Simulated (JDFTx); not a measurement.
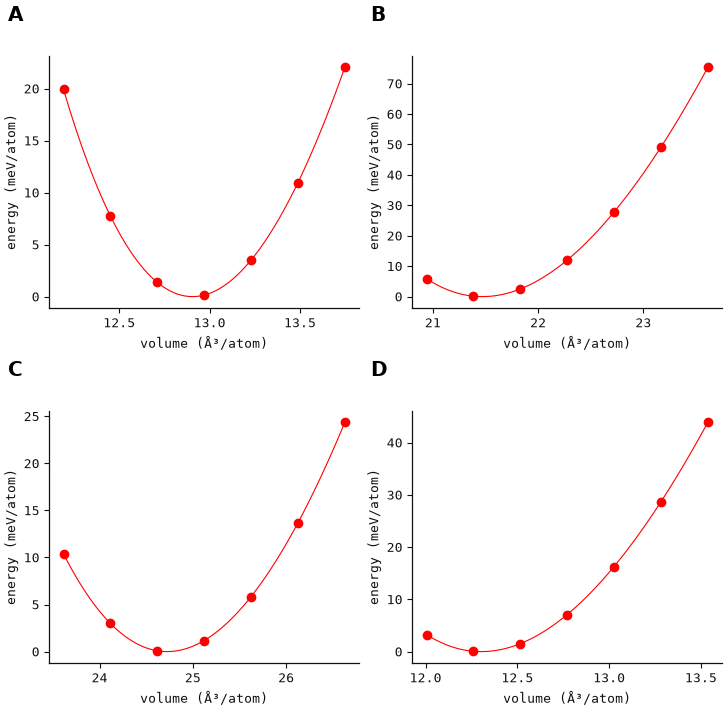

Each panel shows the energy against volume for one of these solids: CdO, Fm-3m (No. 225); CdS, P6_3mc (No. 186); TePt, P6_3/mmc (No. 194); ZnCu, Pm-3m (No. 221).

Method: plane-wave DFT, no spin polarisation; energies at scaled volumes of the given cell, shape and fractions fixed, counted from the fit's minimum, third-order Birch-Murnaghan fit (JDFTx 1.7.0 (patched build)). Level: PBEsol.

**Which panel belongs to which solid?**

A is CdO (energy from 0.15 meV/atom to 22.04 meV/atom, V0 12.9 Å³/atom, B0 145 GPa); B is TePt (energy from 0.15 meV/atom to 75.35 meV/atom, V0 21.47 Å³/atom, B0 137 GPa); C is CdS (energy from 0.08 meV/atom to 24.36 meV/atom, V0 24.72 Å³/atom, B0 61.2 GPa); D is ZnCu (energy from 0.06 meV/atom to 43.88 meV/atom, V0 12.3 Å³/atom, B0 138 GPa).

For CdS, limits of the calculation: the atomic fractions, and in a volume scan the shape, are frozen while scaling, which makes layered, chain and framework solids too stiff.

For TePt, limits of the calculation: spin-orbit coupling left out, heavy elements; the atomic fractions, and in a volume scan the shape, are frozen while scaling, which makes layered, chain and framework solids too stiff.
